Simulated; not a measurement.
The coordinates of a crystal:

```
Zr S
1.0
     1.81500   -3.14367    0.00000
     0.00000    0.00000   -5.85000
    14.78711    8.53734    0.00000
Zr S
4 8
Direct
  0.00000 0.00000 0.83754
  0.50000 0.00000 0.28520
  0.00000 0.00000 0.46931
  0.50000 0.00000 0.65343
  0.50000 0.75080 0.16246
  0.00000 0.75080 0.34657
  0.50000 0.75080 0.53069
  0.00000 0.75080 0.71480
  0.00000 0.24920 0.22383
  0.50000 0.24920 0.40794
  0.00000 0.24920 0.59206
  0.50000 0.24920 0.77617
```

Q: Work out the structure from the coordinates.

A: Formula: ZrS$_{2}$. The cell has 12 atoms, namely 4 Zr, 8 S. Taking every contact within bonding distance, one finds Zr 3 to 6 (mean 5.2) and S 1 to 3 (mean 2.6). Some metal-metal contacts may not be counted. The bonds build ZrS2 chains along [100].

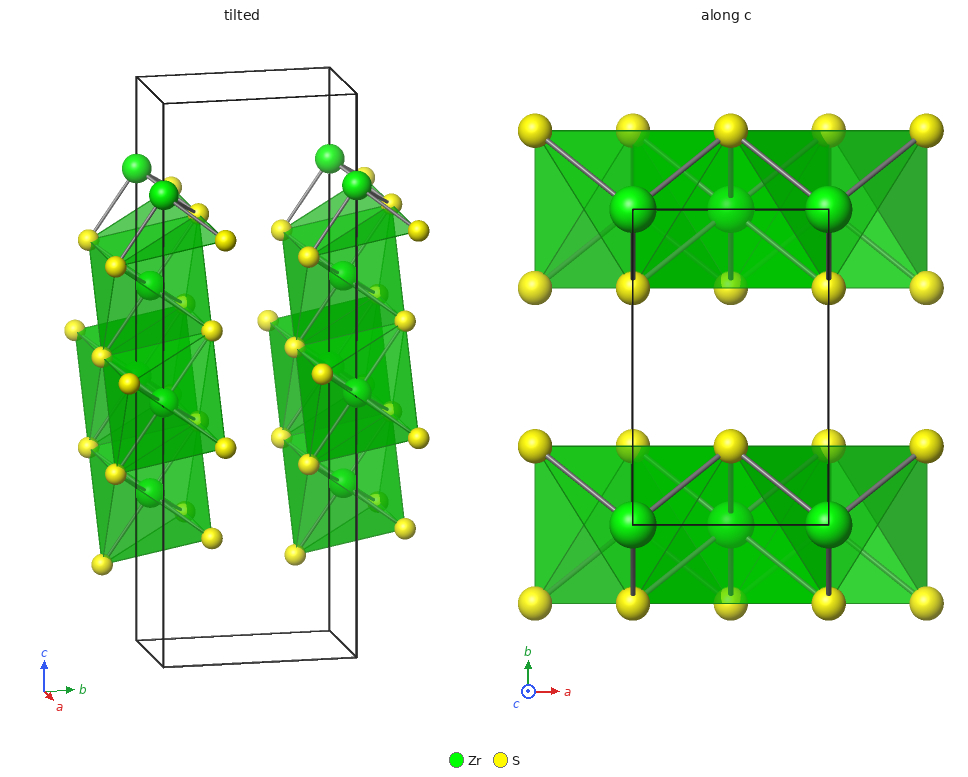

View slightly off an axis and along the c axis, drawn as a polyhedral model. The simulation cell is drawn as a box. A few atoms beyond the faces are included.

The model was built from a structure as deposited in the Crystallography Open Database. The crystal was then opened or pressed together across a cut. It was the input of a calculation with the program.

At this level of theory the run's own cell isn't at rest (force components up to 1.7 eV/Å), so its distances can differ from those at equilibrium, the more so the softer the solid.

Run time: the PBE+D3(BJ) single point behind this (12 atoms in its input) took 23 s of wall time on 2 threads of Intel Xeon 6975P-C (Granite Rapids), with a peak memory of 0.82 GiB. The command was `dft run input.yaml --threads 2 --pin off --max-ram 5120MiB --backend cpu --events-out ev --progress --plain --runs-dir out`. The host was shared, and the program was a development build.
